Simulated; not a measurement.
**SnO$_{2}$: one change and its effect**

System: SnO$_{2}$ (P4₂/mnm, 12 atoms in the cell).
Method of run 1: DFT PBE, scalar-relativistic, plane waves, PAW, no spin polarisation.

The structure comes from a database or a generator, so it may or may not be a known phase. Text and figures count atoms from 1; the logs count them from 0 in places.

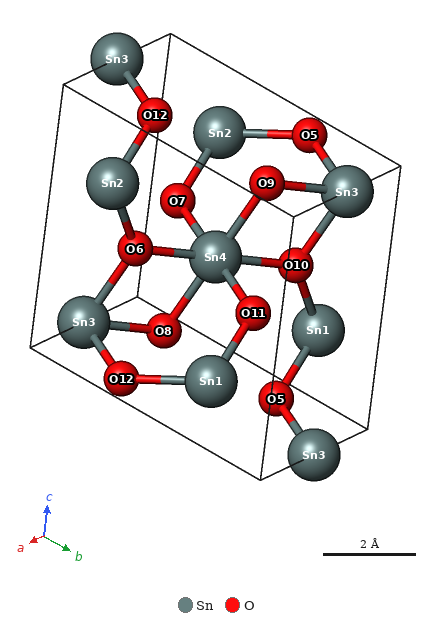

**Figure 1.** The structure as given in the input (ball-and-stick view of the cell of the calculation, seen slightly off an axis; atoms are numbered from 1 in the order of the input). An atom can appear more than once, as a periodic image. Near neighbours in the periodic cell (some may lie outside the picture): Sn has 6 O at 2.09 Å; O has 3 Sn at 2.09 Å.

**Input, run 1**
```yaml
crystal:
  lattice:
    - [-3.2382539508, 3.413489471, 3.413520788]
    - [3.2382539508, -3.413489471, 3.413520788]
    - [3.2382539508, 3.413489471, -3.413520788]
  atoms:
    - { symbol: Sn, position: [0.9999994769, 0.7499994769, 0.25] }
    - { symbol: Sn, position: [5.231e-07, 0.2500005231, 0.75] }
    - { symbol: Sn, position: [0.5, 0.0, 0.0] }
    - { symbol: Sn, position: [0.5, 0.5, 0.5] }
    - { symbol: O, position: [0.1934204716, 0.6934207181, 2.465e-07] }
    - { symbol: O, position: [0.6934247751, 0.2500025464, 0.4434222287] }
    - { symbol: O, position: [0.1934204716, 0.1934202251, 0.4999997535] }
    - { symbol: O, position: [0.3065803177, 0.2500025464, 0.0565777713] }
    - { symbol: O, position: [0.6934196823, 0.7499974536, 0.9434222287] }
    - { symbol: O, position: [0.3065752249, 0.7499974536, 0.5565777713] }
    - { symbol: O, position: [0.8065795284, 0.8065797749, 0.5000002465] }
    - { symbol: O, position: [0.8065795284, 0.3065792819, 0.9999997535] }
basis:
  ecutwfc: 420
kpoints:
  mp_grid: { grid: [6, 6, 6] }
  band_path:
    path:
      - [[0.0, 0.0, 0.0], [0.0, -0.5, 0.5], [-0.5, -0.50000459, 0.50000459], [0.0, 0.0, 0.0], [-0.5, 0.5, 0.5], [-0.5, 0.0, 1.0], [-1.0, -4.59e-06, 1.00000459], [-0.5, 0.5, 0.5]]
      - [[0.0, -0.5, 0.5], [-0.5, 0.0, 1.0]]
      - [[-0.5, -0.50000459, 0.50000459], [-1.0, -4.59e-06, 1.00000459]]
    npoints: 10
hamiltonian:
  xc: pbe
scf:
  occupations: { method: gaussian, width: 0.02 }
  n_extra_bands: 30
output:
  forces: true
  stress: true
  eigenvalues: true
  populations: true
  dos: { projected: true, de: 0.02, nscf_kmesh: { grid: [9, 9, 9] } }
  bader: false
  write_density: true
  write_potential: true
  elf: true
  volumetric_format: npy
```

Launched with:
```bash
dft run input.yaml --threads 1 --pin off --max-ram 2560MiB --backend cpu --events-out ev --progress --plain --runs-dir out
```

Hardware: 1 thread of Arm Neoverse V2, 24 GiB of memory available, shared host.

**Output, shortened to warnings, some set-up lines, iterations and results (run 1)**
```
Warning: the atoms were moved onto the symmetric positions of the space group found under crystal.symmetry.tolerance 1.0e-5 (fractional; no operation is sought that the atoms, as they stand in a round, miss by more than twice it, and no atom is moved by as much as it), and the run uses the moved positions. Before a round's move an operation carried an atom to 3.48e-5 Å from where it should land, …
Warning: 16 symmetry operations that the atoms keep within the bar at which the run's group was sought (crystal.symmetry.tolerance 1.0e-5, or twice it) were not taken beside the 16 unitary ones that the detection took (of a slab, those that keep its plane). If the more symmetric cell is meant, write the vectors of crystal.lattice to more decimals, or, with the positions in fractional coordinates, …
Basis set: ecut = 420 eV, 2975 PW (Γ), exchange–correlation on 80×80×80 points (8 copies of the dense FFT grid, shifted against one another)
Symmetry: 16 space group operations
k-points: 46 of 216
Initial density: superposition of atomic densities (neutral atoms: chi_scale 0, normalization atom), corrected by the library's trained network
[...]
SCF iter   1: F=—  HF=-28635.936508 eV  |F-HF|=—  |Δ(HF+E_count)|=         —  Δρ=1.29e-3  dr2=1.11e-3  ethr=1.77e-3  ⟨swp⟩=5.7  Hψ=15982  notcnv=0  defer=509
SCF iter   2: F=—  HF=-28635.938206 eV  |F-HF|=—  |Δ(HF+E_count)|=   1.70e-3  Δρ=6.29e-4  dr2=2.28e-4  ethr=1.07e-6  ⟨swp⟩=2.5  Hψ=6993  notcnv=0  defer=986
SCF iter   3: F=—  HF=-28635.938701 eV  |F-HF|=—  |Δ(HF+E_count)|=   4.96e-4  Δρ=2.80e-4  dr2=6.39e-5  ethr=2.19e-7  ⟨swp⟩=2.8  Hψ=5067  notcnv=0  defer=986
SCF iter   4: F=—  HF=-28635.938878 eV  |F-HF|=—  |Δ(HF+E_count)|=   1.77e-4  Δρ=3.55e-5  dr2=1.62e-6  ethr=6.14e-8  ⟨swp⟩=2.0  Hψ=4107  notcnv=0  defer=986
SCF iter   5: F=—  HF=-28635.938881 eV  |F-HF|=—  |Δ(HF+E_count)|=   2.40e-6  Δρ=1.24e-5  dr2=1.62e-7  ethr=1.56e-9  ⟨swp⟩=2.0  Hψ=5025  notcnv=0  defer=986
SCF iter   6: F=-28635.938881 eV  HF=-28635.938881 eV  |F-HF|=2.33e-8  |Δ(HF+E_count)|=   9.12e-8  Δρ=7.35e-6  dr2=6.36e-8  ethr=9.62e-11  ⟨swp⟩=18.2  Hψ=31816  notcnv=0
SCF 1 converged in 6 iterations: F = -28635.938881 eV  dr2 = 6.36e-8
NSCF: frozen V_eff on 93 k-points
NSCF: frozen V_eff on 125 k-points
SCF converged after 6 iterations
Free energy (F): -28635.938881 eV
Harris-Foulkes:  -28635.938881 eV  (|F-HF|=2.33e-8)
Internal energy: -28635.938881 eV  (E = F + TS)
E sigma→0 (E₀):  -28635.938881 eV
Fermi energy:    9.081507 eV
--- Per-component energies (eV) ---
  E_band       = -309.477948
  E_kinetic    = 2155.973208
  E_local      = -5927.176093  (includes V_loc(G=0)·N_el)
  E_nonlocal   = 267.672156
  E_hartree    = 3047.916283
  E_xc         = -2106.478094
  E_vxc        = -1123.306163  (∫ρ·V_xc dr)
  E_paw        = -17856.700387  (= ΣΔE_a)
  E_vpaw       = -1778.496876  (= ΣTr[D̂ρ^β])
  E_aug_tail   = 0.019727  (compensation charges beyond the density's cutoff)
  E_ewald      = -8217.165681
  E_smearing   = -0.000000  (= −TS)
  E_closure    = -0.000000  (closes the sum)
  Σ components = -28635.938881   (vs F -28635.938881, Δ=0.00e0)
--- Forces (eV/Å), atoms counted from 1 ---
  atom   1  Sn     0.00000000     0.00000000     0.00000000
  atom   2  Sn     0.00000000     0.00000000    -0.00000000
  atom   3  Sn     0.00000000     0.00000000    -0.00000000
  atom   4  Sn     0.00000000     0.00000000    -0.00000000
  atom   5  O     -0.00000000     0.00000000     0.00012643
  atom   6  O     -0.00000000    -0.00021177     0.00000000
  atom   7  O     -0.00000000     0.00000000     0.00012643
  atom   8  O      0.00000000     0.00021177     0.00000000
  atom   9  O     -0.00000000    -0.00021177     0.00000000
  atom  10  O      0.00000000     0.00021177     0.00000000
  atom  11  O      0.00000000    -0.00000000    -0.00012643
  atom  12  O      0.00000000    -0.00000000    -0.00012643
  max |Σ_I F_I| component: 6.91e-18 eV/Å
--- Stress (GPa, compression-positive) ---
       -0.004375       0.000000       0.000000
        0.000000       0.005781      -0.000000
        0.000000      -0.000000       0.001778
  P = ⅓ Tr σ = 0.0011 GPa (0.011 kbar)
--- Löwdin populations: 12 sites ---
  site symbol       q [e]
     0     Sn     12.2819
     1     Sn     12.2819
     2     Sn     12.2819
     3     Sn     12.2819
     4      O      6.7953
     5      O      6.7953
     6      O      6.7953
     7      O      6.7953
     8      O      6.7953
     9      O      6.7953
    10      O      6.7953
    11      O      6.7953
  spilling = 0.004903 (of n_electrons = 104.000000)
```

The input of run 2 differs as follows (lines with − go, lines with + come):
```diff
-  xc: pbe
+  xc: pbesol
```

What does this change do to the results?

The total energies belong to different methods, so their difference says nothing on which is more stable or more accurate. The gap on the mesh goes from 0.68 to 0.58 eV. The pressure goes from 0.00 to −5.80 GPa. The largest force goes from 0.000 to 0.061 eV/Å. The functional changes from PBE to PBEsol. Along LDA, PBEsol, PBE and RPBE the binding weakens and the preferred volume grows, so the same cell is under more pressure with the later ones. The SCF takes 8 iterations against 6.

**Output, shortened to warnings, some set-up lines, iterations and results (run 2)**
```
Warning: the atoms were moved onto the symmetric positions of the space group found under crystal.symmetry.tolerance 1.0e-5 (fractional; no operation is sought that the atoms, as they stand in a round, miss by more than twice it, and no atom is moved by as much as it), and the run uses the moved positions. Before a round's move an operation carried an atom to 3.48e-5 Å from where it should land, …
Warning: 16 symmetry operations that the atoms keep within the bar at which the run's group was sought (crystal.symmetry.tolerance 1.0e-5, or twice it) were not taken beside the 16 unitary ones that the detection took (of a slab, those that keep its plane). If the more symmetric cell is meant, write the vectors of crystal.lattice to more decimals, or, with the positions in fractional coordinates, …
Basis set: ecut = 420 eV, 2975 PW (Γ), exchange–correlation on 80×80×80 points (8 copies of the dense FFT grid, shifted against one another)
Symmetry: 16 space group operations
k-points: 46 of 216
Initial density: superposition of atomic densities (neutral atoms: chi_scale 0, normalization atom), corrected by the library's trained network
[...]
SCF iter   1: F=—  HF=-28286.138248 eV  |F-HF|=—  |Δ(HF+E_count)|=         —  Δρ=1.62e-2  dr2=3.20e-1  ethr=1.77e-3  ⟨swp⟩=5.7  Hψ=16164  notcnv=0  defer=468
SCF iter   2: F=—  HF=-28286.049235 eV  |F-HF|=—  |Δ(HF+E_count)|=   8.90e-2  Δρ=3.06e-3  dr2=6.64e-3  ethr=3.08e-4  ⟨swp⟩=2.0  Hψ=5409  notcnv=0  defer=1132
SCF iter   3: F=—  HF=-28286.047591 eV  |F-HF|=—  |Δ(HF+E_count)|=   1.64e-3  Δρ=1.13e-3  dr2=1.28e-3  ethr=6.38e-6  ⟨swp⟩=2.0  Hψ=4938  notcnv=0  defer=1132
SCF iter   4: F=—  HF=-28286.047680 eV  |F-HF|=—  |Δ(HF+E_count)|=   8.90e-5  Δρ=3.01e-4  dr2=1.16e-4  ethr=1.23e-6  ⟨swp⟩=2.7  Hψ=4741  notcnv=0  defer=1132
SCF iter   5: F=—  HF=-28286.047726 eV  |F-HF|=—  |Δ(HF+E_count)|=   4.54e-5  Δρ=3.62e-5  dr2=2.21e-6  ethr=1.11e-7  ⟨swp⟩=2.7  Hψ=4328  notcnv=0  defer=1132
SCF iter   6: F=—  HF=-28286.047746 eV  |F-HF|=—  |Δ(HF+E_count)|=   2.01e-5  Δρ=1.09e-5  dr2=1.53e-7  ethr=2.13e-9  ⟨swp⟩=2.1  Hψ=4423  notcnv=0  defer=1132
SCF iter   7: F=—  HF=-28286.047746 eV  |F-HF|=—  |Δ(HF+E_count)|=   2.88e-8  Δρ=1.15e-5  dr2=1.72e-7  ethr=9.62e-11  ⟨swp⟩=18.3  Hψ=31238  notcnv=0
SCF iter   8: F=-28286.047746 eV  HF=-28286.047746 eV  |F-HF|=4.47e-10  |Δ(HF+E_count)|=   3.29e-8  Δρ=1.20e-6  dr2=2.18e-9  ethr=9.62e-11  ⟨swp⟩=7.6  Hψ=19435  notcnv=0
SCF 1 converged in 8 iterations: F = -28286.047746 eV  dr2 = 2.18e-9
NSCF: frozen V_eff on 93 k-points
NSCF: frozen V_eff on 125 k-points
SCF converged after 8 iterations
Free energy (F): -28286.047746 eV
Harris-Foulkes:  -28286.047746 eV  (|F-HF|=4.47e-10)
Internal energy: -28286.047746 eV  (E = F + TS)
E sigma→0 (E₀):  -28286.047746 eV
Fermi energy:    8.904945 eV
--- Per-component energies (eV) ---
  E_band       = -321.129390
  E_kinetic    = 2150.196500
  E_local      = -5922.261984  (includes V_loc(G=0)·N_el)
  E_nonlocal   = 276.810616
  E_hartree    = 3033.801454
  E_xc         = -2084.936472
  E_vxc        = -1120.125110  (∫ρ·V_xc dr)
  E_paw        = -17523.933481  (= ΣΔE_a)
  E_vpaw       = -1773.372845  (= ΣTr[D̂ρ^β])
  E_aug_tail   = 0.019640  (compensation charges beyond the density's cutoff)
  E_ewald      = -8217.165681
  E_core_change = 1.421662  (= ΣΔE_core)
  E_smearing   = -0.000000  (= −TS)
  E_closure    = -0.000000  (closes the sum)
  Σ components = -28286.047746   (vs F -28286.047746, Δ=0.00e0)
--- Forces (eV/Å), atoms counted from 1 ---
  atom   1  Sn     0.00000000    -0.00000000    -0.00000000
  atom   2  Sn     0.00000000    -0.00000000     0.00000000
  atom   3  Sn     0.00000000     0.00000000     0.00000000
  atom   4  Sn     0.00000000    -0.00000000     0.00000000
  atom   5  O     -0.00000000     0.00000000    -0.06095599
  atom   6  O     -0.00000000    -0.06132485    -0.00000000
  atom   7  O     -0.00000000     0.00000000    -0.06095599
  atom   8  O      0.00000000     0.06132485     0.00000000
  atom   9  O     -0.00000000    -0.06132485    -0.00000000
  atom  10  O      0.00000000     0.06132485     0.00000000
  atom  11  O      0.00000000    -0.00000000     0.06095599
  atom  12  O      0.00000000    -0.00000000     0.06095599
  max |Σ_I F_I| component: 1.39e-17 eV/Å
--- Stress (GPa, compression-positive) ---
       -6.426420       0.000000       0.000000
        0.000000      -5.477929      -0.000000
        0.000000      -0.000000      -5.481390
  P = ⅓ Tr σ = -5.7952 GPa (-57.952 kbar)
--- Löwdin populations: 12 sites ---
  site symbol       q [e]
     0     Sn     12.3194
     1     Sn     12.3194
     2     Sn     12.3194
     3     Sn     12.3194
     4      O      6.7745
     5      O      6.7745
     6      O      6.7745
     7      O      6.7745
     8      O      6.7745
     9      O      6.7745
    10      O      6.7745
    11      O      6.7745
  spilling = 0.005059 (of n_electrons = 104.000000)
```

**The two runs side by side**

```tsv
quantity	run 1	run 2
outcome	converged	converged
free energy per atom (eV)	−2386.3282	−2357.1706
gap on the mesh (eV)	0.68	0.58
pressure (GPa)	0.00	−5.80
largest force (eV/Å)	0.000	0.061
SCF iterations	6	8
irreducible k-points	46	46
plane waves at Γ	2975	2975
wall time (shared host)	2.4 min	2.5 min
```

For both runs: Warnings: near-symmetries of the structure were not used; the structure was made exactly symmetric. For run 2: The cell is under a tension of 5.8 GPa at this level, so it is not at its volume of zero pressure.
